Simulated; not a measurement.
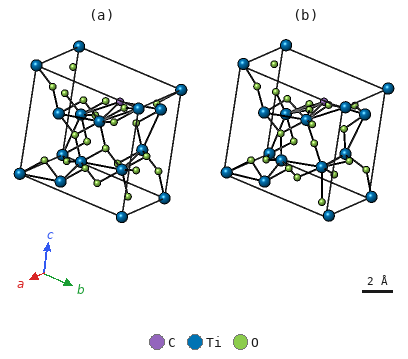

The structure of a defect cell of composition Ti$_{9}$CO$_{20}$ before (left) and after (right) a relaxation, at one scale.

A ball-and-stick model of the cell of the calculation, seen slightly off an axis.

Method: DFT PBEsol, scalar-relativistic, plane waves, PAW. Settings: plane-wave cutoff 420 eV; k-point mesh 2 × 2 × 2; occupations gaussian; smearing width 0.02 eV; mesh shifted by (0.5, 0.5, 0.5); no spin polarisation; atoms relaxed in a fixed cell; force threshold 0.03 eV/Å; at most 40 steps.

Describe what moved and what it gained.

The largest moves, 0.81 Å, are those of O atoms. Largest moves by element: O 0.81 Å, Ti 0.33 Å. C stays in place. The cell stays as it was. Among the contacts that change: C–O 1.983 → 1.175 Å, O–Ti 1.983 → 2.629 Å, O–Ti 1.928 → 2.414 Å, C–O 1.928 → 2.351 Å. New near contacts form: C–O (1.98 → 1.17 Å). Near contacts open: O–Ti (1.98 → 2.63 Å). Bond angles that change, for instance: Ti–O–Ti 155.6° → 128.0°, Ti–O–Ti 155.6° → 139.4°, Ti–O–Ti 102.2° → 116.7°. The energy falls by 5.392 eV per cell of the calculation in 13 accepted moves (14 points after the start). Largest force component: 2.2 eV/Å at the start, 0.028 eV/Å at the end. The line search rejected the trial step at point 8 of the run, counted from 0. Cost: 64 s on 8 threads of Arm Neoverse V2, with other jobs on the host, peak memory 1.1 GiB.

Limits of the set-up: the periodic images lie only 7.6 Å apart, so the values are limited by the cell's size.
